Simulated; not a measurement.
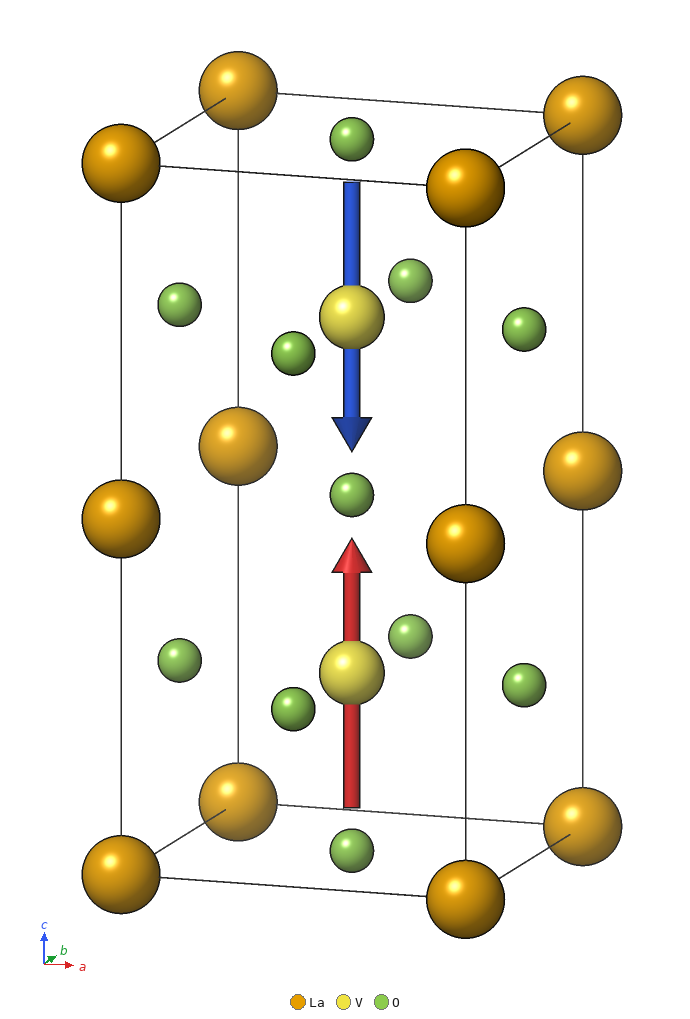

This spheres-only model is shown slightly off an axis. The frame is the simulation cell; atoms at its boundary are shown with their periodic copies. Arrows are the site magnetic moments above 0.25 μB (those induced on non-metal atoms are left out); longer means larger, and red and blue are up and down (without spin-orbit coupling the axis itself is arbitrary).

This is the lowest state found for LaVO₃. Computational set-up: DFT, PAW plane waves, PBE+U, a cutoff energy of 420 eV, a 6×6×3 sampling of the Brillouin zone, Fermi-Dirac smearing of 0.1 eV, U_eff = 6.96 eV on V d, collinear spins.

What order do the moments form, and how large are they?

Answer. Antiferromagnetic (within this cell). Site moments: 1 V +1.5 μB and 1 V −1.5 μB. The net spin moment of the whole cell is 0.0 μB.

Origin: a structure as deposited in the Crystallography Open Database, scaled to 100.8 % of the listed volume; unrelaxed. A calculation with the program used it as input.

At this level of theory the cell isn't at rest (compressed, at 8 GPa), so its distances can differ from those at equilibrium, the more so the softer the solid, and its magnetic state may change on relaxation.

The run behind this (10 atoms in its input) took 2.1 min (wall time) on 2 threads (processor not recorded). The program was a development build.
